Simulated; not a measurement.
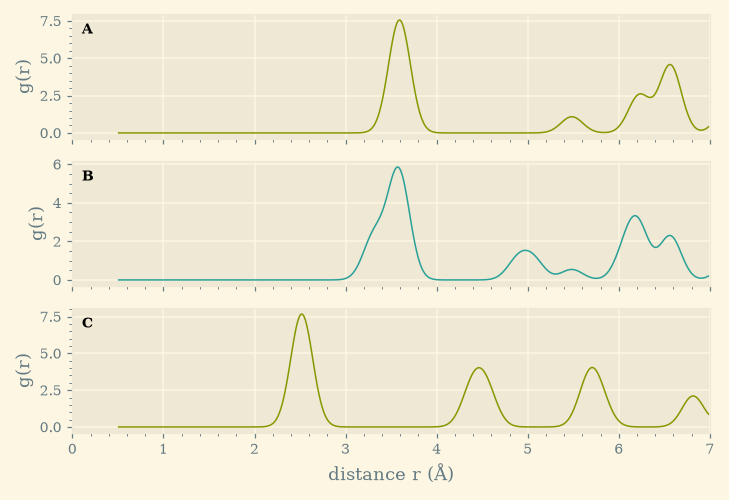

Calculated partial radial distribution functions of SnS₂, each distance broadened by a Gaussian of σ = 0.12 Å. Basis of the simulation: a calculation's input that goes back to an entry of the Crystallography Open Database (an earlier step may have relaxed or displaced it).

```
Sn S
1.0
     3.59830    0.00000    0.00000
    -1.79915    3.11622    0.00000
     0.00000    0.00000    5.49400
Sn S
1 2
Cartesian
  0.0000 0.0000 0.0000
  1.7992 1.0387 1.4499
  0.0000 2.0775 4.0441
```

Q: Which pair of elements belongs to which panel?

A: panel A is Sn–Sn (first distance 3.60 Å); panel B is S–S (first distance 3.32 Å); panel C is Sn–S (first distance 2.53 Å).

Q: Tabulate the first and second shells, merging distances less than 0.12 Å apart and averaging over sites.

A:
```csv
pair,first shell (Å),neighbours in it,second shell (Å),neighbours in the second
Sn–Sn,3.60,6 Sn per Sn,5.49,2
S–S,3.32,3 S per S,3.57–3.60,9
Sn–S,2.53,6 S per Sn,4.40,6
```

A run of the PBE+D3(BJ) single point behind this (3 atoms in its input) took 1.9 s (wall time) on 2 threads of Intel Xeon 6975P-C (Granite Rapids), with a peak memory of 0.42 GiB. The host was shared with other jobs. The program was a development build.
